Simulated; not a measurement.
# SmSb: what the fields show

```
Sm Sb
1.0
     6.40412    0.00000    0.00000
     0.00000    6.40412    0.00000
     0.00000    0.00000    6.40412
Sm Sb
4 4
Direct
  0.50000 0.00000 0.00000
  0.00000 0.50000 0.00000
  0.00000 0.00000 0.50000
  0.50000 0.50000 0.50000
  0.00000 0.00000 0.00000
  0.50000 0.50000 0.00000
  0.50000 0.00000 0.50000
  0.00000 0.50000 0.50000
```

Space group Fm-3m; the SCF solution may not be the lowest one; no Hubbard U on the f states and no spin–orbit coupling; spin-polarised.

The calculation used Kohn-Sham DFT of a periodic cell, BLYP with D4, built-in PAW.

In a PAW calculation such maps are meaningful between the atoms, not at the nuclei.

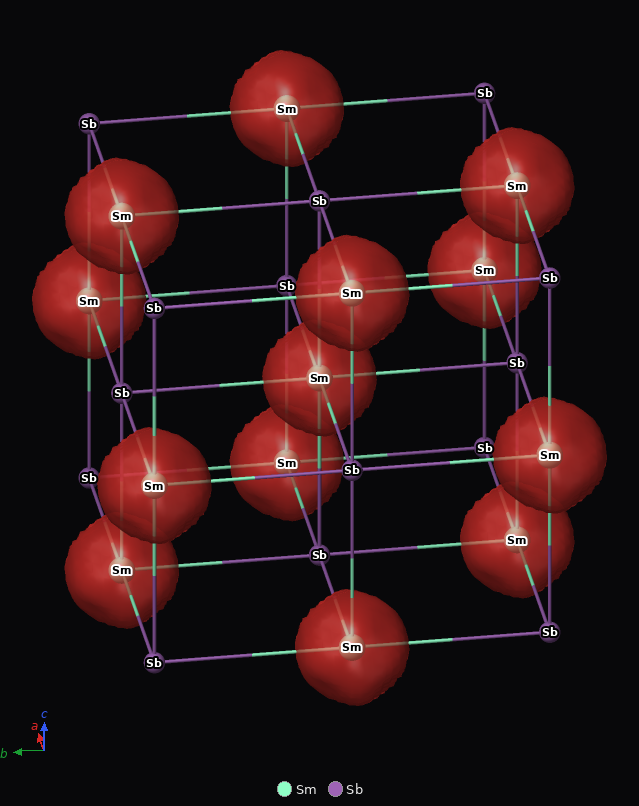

Figure 1. Isosurfaces of the spin density at +0.2 (red) and −0.2 e/Å³ (blue), seen at an oblique angle. Sticks mark near contacts.

> Where is the spin, and how is it ordered?

The largest spin moments sit on Sm: +5.5 μB (×4) in one cell of 8 atoms, with smaller moments on other sites: Sb (up to −0.11 μB): parallel main moments, as the calculation's own cell holds one site of this kind. The cell of the calculation (2 atoms) carries 5.4 μB of net spin moment. Only one sign reaches the isovalue.

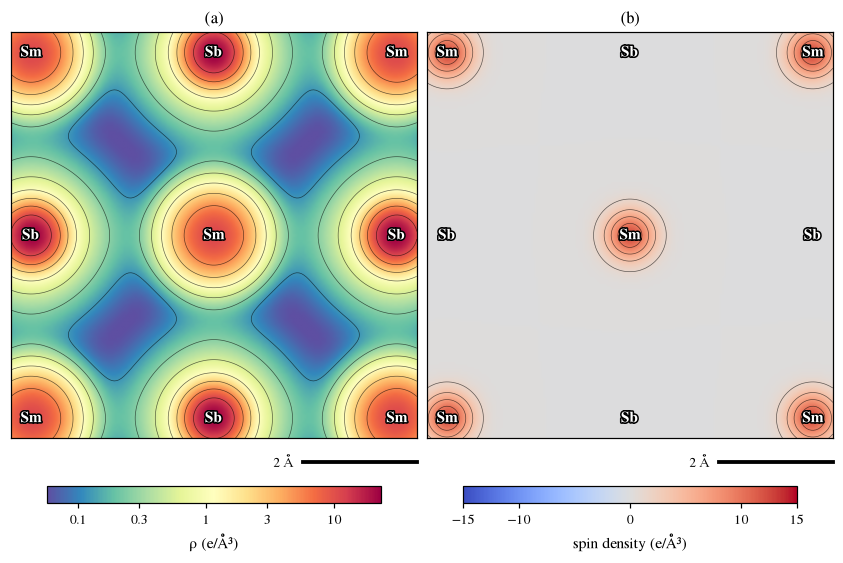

Figure 2. (a) valence pseudo-density; (b) spin density (up minus down) on the (100) plane of the conventional cell.

> What does the map show?

The section cuts through Sm and Sb sites.
Sm–Sb (3.20 Å): ρ is about 0.2 e/Å³ halfway.
Between the atoms the lowest density in this plane is 0.06 e/Å³.

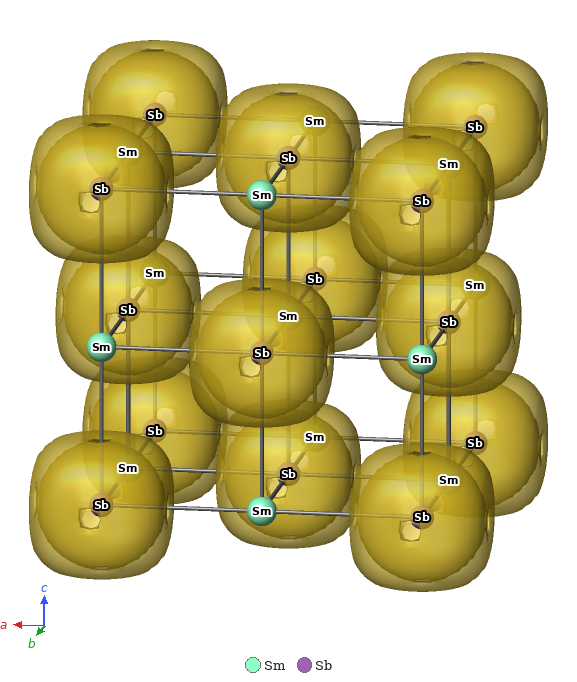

Figure 3. Isosurface of the ELF at 0.6 (yellow), seen at an oblique angle. Core shells and regions of very low density are left out. Sticks mark near contacts.

> Identify the bonds, lone pairs and shells in this picture.

The ELF exceeds this value in four regions wrapped around Sb (the valence shell of each), counted in one cell of 8 atoms. Any copies at cell faces, edges or corners count once.


Sm–Sb (3.20 Å): the ELF peaks at about 0.60 in the valence shell of Sb, 1.3 Å from its nucleus, and drops to about 0.20 between the two atoms.

The BLYP+D4 cell relaxation behind this (2 atoms in its input) took 14 s on 2 threads of Intel Xeon Platinum 8175M (Skylake/Cascade Lake), with a peak memory of 0.44 GiB. Launch command: `dft run input.yaml --threads 2 --pin off --max-ram 5632MiB --backend cpu --events-out ev --progress --plain --runs-dir out`. The host was shared with other jobs. The program was a development build.
